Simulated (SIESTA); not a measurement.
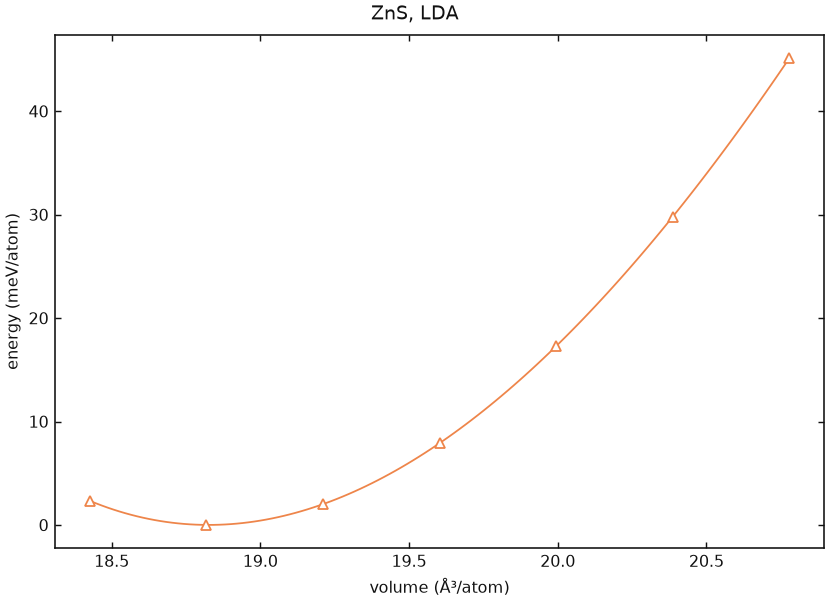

The figure shows the energy against volume for ZnS, space group P6_3mc (No. 186).

The given structure:
```xyz
4
Lattice="3.8110 0.0000 0.0000 -1.9055 3.3004 0.0000 0.0000 0.0000 6.2340" Properties=species:S:1:pos:R:3 pbc="T T T"
Zn    1.9055    1.1001    3.1170
Zn    0.0000    2.2003    0.0000
S     1.9055    1.1001    5.5171
S     0.0000    2.2003    2.4001
```

Computed with SIESTA 5.4.2: DFT in numerical atomic orbitals with pseudopotentials, no spin polarisation; energies at scaled volumes of the given cell, shape and fractions fixed, counted from the fit's minimum, third-order Birch-Murnaghan fit. Level: LDA.

| setting | value |
| --- | --- |
| k mesh | 8×8×5 |
| occupations | Fermi–Dirac |
| smearing width | 0.05 eV |
| potentials | PseudoDojo 0.4 standard, converted to PSML, two zetas on semicore shells |
| program settings | basis DZP, mesh cutoff 800 Ry |

From this curve and the settings, what does the calculation give for the pressure at the same points?

The pressure falls from 1.91 GPa at volume 18.43 Å³/atom to −6.81 GPa at 20.78 Å³/atom, and changes sign near 18.83 Å³/atom.

```csv
volume (Å³/atom),pressure (GPa)
18.43,1.91
18.82,0.03
19.21,-1.64
19.60,-3.15
19.99,-4.50
20.39,-5.70
20.78,-6.81
```

Limits of the calculation: mulliken charges mean little with such far-reaching orbitals; short basis over semicore shells; valence orbitals made in semicore potential; the atomic fractions, and in a volume scan the shape, are frozen while scaling, which makes layered, chain and framework solids too stiff.

Cost: a run of the LDA equation of state behind this (4 atoms in its input) needed 3.6 min (wall time) on one thread of Arm Neoverse V2. The host was shared, so the time is rough.
